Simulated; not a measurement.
```
CELL_PARAMETERS angstrom
4.39651 0.00000 0.00000
0.00000 4.39651 0.00000
0.00000 0.00000 4.39651
ATOMIC_POSITIONS crystal
Co 0.85491 0.64509 0.35491
Co 0.64509 0.35491 0.85491
Co 0.35491 0.85491 0.64509
Co 0.14509 0.14509 0.14509
Si 0.15727 0.34273 0.65727
Si 0.34273 0.65727 0.15727
Si 0.65727 0.15727 0.34273
Si 0.84273 0.84273 0.84273
```

Space group P2₁3; the program warned that a starting moment wasn't kept; spin-polarised, but the moments vanished.

Method: Kohn-Sham DFT of a periodic cell, BLYP with D4, built-in PAW.

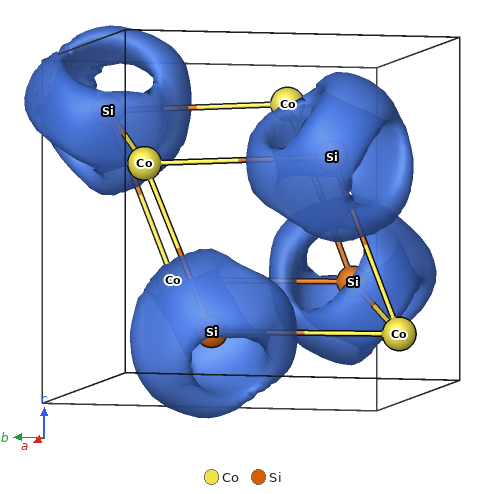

CoSi. Isosurface of the electron localisation function at 0.6 (blue), seen at an oblique angle. Core shells and regions of very low density are left out. Sticks mark near contacts.

In a PAW calculation such maps are meaningful between the atoms, not at the nuclei.

Where are the electrons localised?

The surface consists of four regions wrapped around Si (the valence shell of each), counted in one cell of 8 atoms. Any copies at cell faces, edges or corners count once.

Values along some short contacts:
Co–Si (2.30 Å): the ELF peaks at about 0.65 in the valence shell of Si, 0.9 Å from its nucleus, and is about 0.40 at the midpoint. Co–Si (2.41 Å): the ELF peaks at about 0.70 in the valence shell of Si, 0.9 Å from its nucleus, and is about 0.50 at the midpoint.

Does the calculation make it a metal, or give it a gap?

It is gapless in this calculation (a metal or semimetal).

Timing: the BLYP+D4 cell relaxation behind this (8 atoms in its input) took 36 s on 4 threads of Intel Xeon Platinum 8259CL (Skylake/Cascade Lake), with a peak memory of 0.55 GiB. The command was `dft run input.yaml --threads 4 --pin off --max-ram 11264MiB --backend cpu --events-out ev --progress --plain --runs-dir out`. The host was shared, and the program was a development build.
